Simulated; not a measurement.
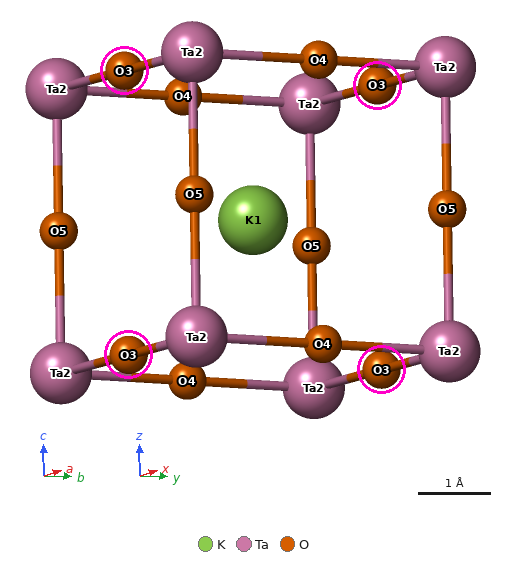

A scan of solid KTaO3 (Pm-3m): O3 (one in each cell of 5 atoms) is moved over the plane of the Cartesian directions [1 1 0] and z, all else fixed. The picture shows the reference cell. The ringed atoms are those of the scanned coordinate. A ball-and-stick model of the cell of the calculation, seen nearly along the normal of the scanned plane, with a slight tilt.

Computed with DFT PBE, scalar-relativistic, plane waves, PAW. Settings: plane-wave cutoff 420 eV; k-point mesh 8 × 8 × 8; occupations gaussian; smearing width 0.05 eV; no spin polarisation. Energies (free energies at the smearing named) are counted from the cell as listed in its source, which wasn't relaxed.

```
CELL_PARAMETERS angstrom
3.98830 0.00000 0.00000
0.00000 3.98830 0.00000
0.00000 0.00000 3.98830
ATOMIC_POSITIONS crystal
K 0.50000 0.50000 0.50000
Ta 0.00000 0.00000 0.00000
O 0.50000 0.00000 0.00000
O 0.00000 0.50000 0.00000
O 0.00000 0.00000 0.50000
```

### Give the energy at each point on a grid with rows −0.450, −0.225, 0.000, 0.225, 0.450 and columns −0.450, −0.225, 0.000, 0.225, 0.450 (displacement along [1 1 0] (Å); displacement along z (Å)).

Rows: displacement along [1 1 0] (Å); columns: displacement along z (Å); values in meV/cell.

```
        −0.450  −0.225  0.000  0.225  0.450
−0.450    1507    1169   1086   1169   1507
−0.225     751     346    229    346    751
 0.000     541     124      0    124    541
 0.225     751     346    229    346    751
 0.450    1507    1169   1086   1169   1507
```

In pairs of (displacement along [1 1 0] (Å); displacement along z (Å)): the lowest computed point lies at (0.000, 0.000) (0 meV/cell), the highest at (−0.450, −0.450), (0.450, 0.450), (0.450, −0.450), (−0.450, 0.450) (1507 meV/cell).  Over the ranges scanned the energy rises more along the first axis, the displacement along [1 1 0].

Run times: 9 of the runs behind this (PBE single point; inputs of 5 atoms) took 5 to 45 s of wall time each (median 40 s), on one thread of Arm Neoverse V1. Launch command: `dft run input.yaml --threads 1 --pin off --max-ram 2560MiB --backend cpu --events-out ev --progress --plain --runs-dir out`. The hosts were shared, and the program was a development build.
